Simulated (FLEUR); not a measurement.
# A series of single points on ZrC

System: ZrC (4 atoms in the cell).
Method: Kohn-Sham DFT of a periodic cell, PBEsol, all-electron, no spin polarisation (FLEUR MaX-R8.1 (later development tree)).

The 7 runs differ only in the geometry, by an even scaling of the cell at fixed fractional positions. The structure derives from a Materials Project entry.

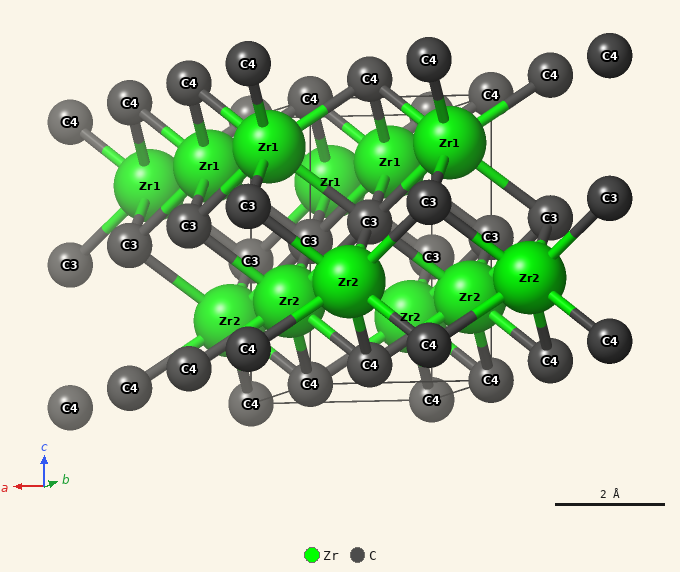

Figure 1. The structure of run 4 (ball-and-stick view of the cell of the calculation, repeated 2 × 3 × 1, seen at an oblique angle; atoms are numbered from 1 in the order of the input). An atom can appear more than once, as a periodic image.

## Input of run 4
```
<?xml version="1.0" encoding="UTF-8" standalone="no"?>
<fleurInput fleurInputVersion="0.39">
   <comment>
      ZrC                                                                                                 
   </comment>
   <calculationSetup>
      <cutoffs Kmax="4.56" Gmax="14.1" GmaxXC="14.1" numbands="0"/>
      <scfLoop itmax="60" minDistance="0.00001" maxIterBroyd="15" imix="Anderson" alpha="0.05" precondParam="0.0" spinf="2.0" sdNocoIR="T"/>
      <coreElectrons ctail="T" frcor="F" kcrel="0" coretail_lmax="0"/>
      <xcFunctional name="PBEs" relativisticCorrections="F"/>
      <magnetism jspins="1"/>
      <soc l_soc="F" theta="0.0" phi="0.0" spav="F"/>
      <expertModes spex="0" secvar="F"/>
      <geometryOptimization l_f="T" forcealpha="1.0" forcemix="BFGS" epsdisp="0.0005" epsforce="0.0002"/>
      <ldaU l_linMix="F" mixParam="0.05" spinf="1.0"/>
   </calculationSetup>
   <cell>
      <bzIntegration valenceElectrons="32.0" mode="hist" fermiSmearingEnergy="0.00183747">
         <kPointListSelection listName="default-1"/>
         <!-- k-points included here -->
         <xi:include xmlns:xi="http://www.w3.org/2001/XInclude" href="kpts.xml"> </xi:include>
      </bzIntegration>
      <!-- symmetry operations included here -->
      <xi:include xmlns:xi="http://www.w3.org/2001/XInclude" href="sym.xml"> </xi:include>
      <bulkLattice scale="1.0">
         <bravaisMatrix>
            <row-1>    6.4089613117814705     0.0000000000000000     0.0000000000000000</row-1>
            <row-2>   -3.2044806558907353     5.5503233078537235     0.0000000000000000</row-2>
            <row-3>    0.0000000000000000     0.0000000000000000     9.9967513546186044</row-3>
         </bravaisMatrix>
      </bulkLattice>
   </cell>
   <atomSpecies>
      <species name="Zirconium (Zr)" element="Zr" atomicNumber="40">
         <mtSphere radius="2.43" gridPoints="829" logIncrement="0.015"/>
         <atomicCutoffs lmax="10" lnonsphr="10"/>
         <electronConfig flipSpins="F">
            <coreConfig>(1s1/2) (2s1/2) (2p1/2) (2p3/2) (3s1/2) (3p1/2) (3p3/2) (3d3/2) (3d5/2)</coreConfig>
            <valenceConfig>(4s1/2) (4p1/2) (4p3/2) (5s1/2) (4d3/2) (4d5/2)</valenceConfig>
            <stateOccupation state="(4d3/2)" spinUp="0.400000" spinDown="0.400000"/>
            <stateOccupation state="(4d5/2)" spinUp="0.600000" spinDown="0.600000"/>
         </electronConfig>
         <energyParameters s="5" p="5" d="4" f="4"/>
         <lo type="SCLO" l="0" n="4" eDeriv="0"/>
         <lo type="SCLO" l="1" n="4" eDeriv="0"/>
         <lo type="SCLO" l="1" n="4" eDeriv="1"/>
         <lo type="SCLO" l="2" n="4" eDeriv="2"/>
         <lo type="SCLO" l="3" n="4" eDeriv="2"/>
      </species>
      <species name="Carbon (C)" element="C" atomicNumber="6">
         <mtSphere radius="1.58" gridPoints="539" logIncrement="0.019"/>
         <atomicCutoffs lmax="8" lnonsphr="8"/>
         <electronConfig flipSpins="F">
            <coreConfig>(1s1/2)</coreConfig>
            <valenceConfig>(2s1/2) (2p1/2) (2p3/2)</valenceConfig>
            <stateOccupation state="(2p1/2)" spinUp="0.333333" spinDown="0.333333"/>
            <stateOccupation state="(2p3/2)" spinUp="0.666667" spinDown="0.666667"/>
         </electronConfig>
         <energyParameters s="2" p="2" d="3" f="4"/>
         <lo type="SCLO" l="0" n="2" eDeriv="2"/>
         <lo type="SCLO" l="1" n="2" eDeriv="2"/>
         <lo type="SCLO" l="2" n="3" eDeriv="2"/>
      </species>
   </atomSpecies>
   <atomGroups>
      <atomGroup species="Zirconium (Zr)">
         <relPos label="                   1">-1.000/3.000 1.000/3.000 -1.000/4.000</relPos>
         <relPos label="                   2">1.000/3.000 -1.000/3.000 1.000/4.000</relPos>
         <force calculate="T" relaxXYZ="TTT"/>
      </atomGroup>
      <atomGroup species="Carbon (C)">
         <relPos label="                   3">.0000000000 .0000000000 1.000/2.000</relPos>
         <relPos label="                   4">.0000000000 .0000000000 .0000000000</relPos>
         <force calculate="T" relaxXYZ="TTT"/>
      </atomGroup>
   </atomGroups>
   <output dos="F" band="F" slice="F">
      <checks vchk="F" cdinf="F"/>
      <bandDOS minEnergy="-.5*Htr" maxEnergy="0.5*Htr" sigma="0.015" storeEVData="T"/>
      <vacuumDOS vacdos="F" integ="F" star="F" nstars="0" locx1="0.0" locy1="0.0" locx2="0.0" locy2="0.0" nstm="0" tworkf="0.0"/>
      <unfoldingBand unfoldBand="F" supercellX="1" supercellY="1" supercellZ="1"/>
      <plotting iplot="0" polar="F">
         <plot TwoD="T" vec1="  1.0  0.0  0.0" vec2="  0.0  1.0  0.0" vec3="  0.0  0.0  1.0" zero="  0.0  0.0  0.0" file="plot"/>
      </plotting>
      <chargeDensitySlicing numkpt="0" minEigenval="0.0" maxEigenval="0.0" nnne="0" pallst="F"/>
      <specialOutput eonly="F"/>
      <moessbauerParams electricFieldGradient="T" isomerShift="T" coreHyperfine="T" valenceHyperfine="T"/>
      <magneticCircularDichroism mcd="F" energyLo="-10.0" energyUp="0.0"/>
   </output>
  <!-- We include the file relax.xml here to enable relaxations (see documentation) -->
  <xi:include xmlns:xi="http://www.w3.org/2001/XInclude" href="relax.xml"> <xi:fallback/> </xi:include>
</fleurInput>
```

Command:
```bash
inpgen -f crystal.txt -profile fastHighL; fleur_MPI
```

Lattice vectors (Å) and fractional positions of run 4:
```
   3.391476    0.000000    0.000000
  -1.695738    2.937105    0.000000
   0.000000    0.000000    5.290053
Zr  0.666667  0.333333  0.750000
Zr  0.333333  0.666667  0.250000
C   0.000000  0.000000  0.500000
C   0.000000  0.000000  0.000000
```

Run 5 has the same physical settings and fractional positions; its lattice vectors (Å) are:
```
   3.413937    0.000000    0.000000
  -1.706969    2.956556    0.000000
   0.000000    0.000000    5.325087
```

## Results, with one run withheld

```tsv
run	volume per atom (Å³)	free energy per atom, from the lowest run given (meV)
1	12.383	6.17
2	12.647	0.00
3	12.910	2.02
4	13.174	11.36
5	13.437	?
6	13.701	49.23
7	13.964	76.53
```

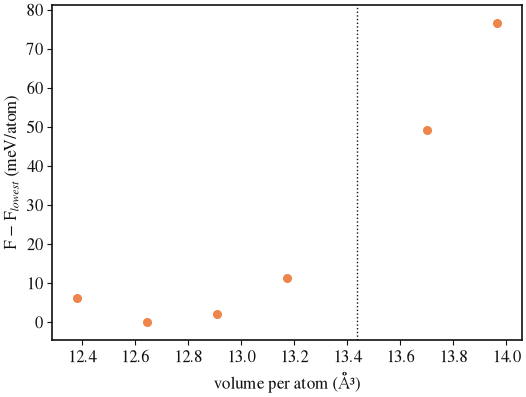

Figure 2. Free energy per atom of the runs given; the dotted line marks run 5.

Fit the runs given and predict run 5.

A cubic polynomial in V^(−2/3) (the Birch–Murnaghan form), fitted to the 6 runs given, misses them by at most 0.02 meV per atom. With x = V^(−2/3) − 0.17986 Å⁻², it reads F = 8.4452 − 4616.5 x + 6.1589e+05 x² − 88640 x³ (meV per atom). At run 5 it gives 27.27 meV per atom, and the run itself gives 27.34. The fit has its minimum at 12.710 Å³ per atom, where V d²F/dV² gives 232 GPa. Cell shape and fractional positions are held, so this is the stiffness under even scaling; the relaxed bulk modulus wasn't computed.

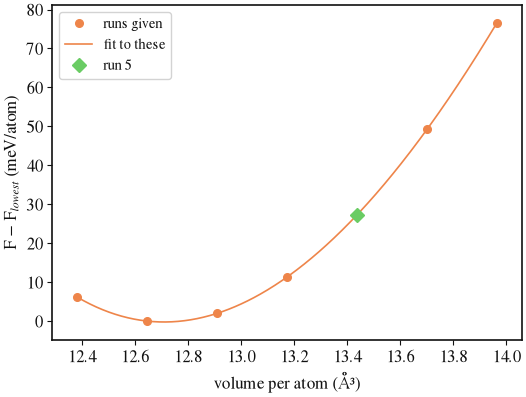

Figure 3. The fit and the withheld run.

## End of the output (run 5)
```
[...]

 Iteration:     8   Distance:       0.09962056 me/bohr^3
Nuclear radius smaller than smallest radial mesh point for atom type 2 -- skipping its core isomer shift
Nuclear radius smaller than smallest radial mesh point for atom type 2 -- skipping its isomer shift

 Iteration:     9   Distance:       0.01445619 me/bohr^3
Nuclear radius smaller than smallest radial mesh point for atom type 2 -- skipping its core isomer shift
Nuclear radius smaller than smallest radial mesh point for atom type 2 -- skipping its isomer shift

 Iteration:    10   Distance:       0.00350032 me/bohr^3
Nuclear radius smaller than smallest radial mesh point for atom type 2 -- skipping its core isomer shift
Nuclear radius smaller than smallest radial mesh point for atom type 2 -- skipping its isomer shift

 Iteration:    11   Distance:       0.00265996 me/bohr^3
Nuclear radius smaller than smallest radial mesh point for atom type 2 -- skipping its core isomer shift
Nuclear radius smaller than smallest radial mesh point for atom type 2 -- skipping its isomer shift

 Iteration:    12   Distance:       0.00015488 me/bohr^3
Nuclear radius smaller than smallest radial mesh point for atom type 2 -- skipping its core isomer shift
Nuclear radius smaller than smallest radial mesh point for atom type 2 -- skipping its isomer shift

 Iteration:    13   Distance:       0.00015017 me/bohr^3
Nuclear radius smaller than smallest radial mesh point for atom type 2 -- skipping its core isomer shift
Nuclear radius smaller than smallest radial mesh point for atom type 2 -- skipping its isomer shift

 Iteration:    14   Distance:       0.00001660 me/bohr^3
Nuclear radius smaller than smallest radial mesh point for atom type 2 -- skipping its core isomer shift
Nuclear radius smaller than smallest radial mesh point for atom type 2 -- skipping its isomer shift

 Iteration:    15   Distance:       0.00000182 me/bohr^3

 ********************************************************************
 Run finished successfully
 Stop message:
   all done
 ********************************************************************
```

Wall times with 4 atoms in the input: PBEsol equation of state (6 runs), 46 to 59 s each; PBEsol single point, 82 s. They ran on one thread of AMD EPYC 9R45 (Zen 5). This isn't a like-for-like benchmark. The hosts were shared, so the times are rough.
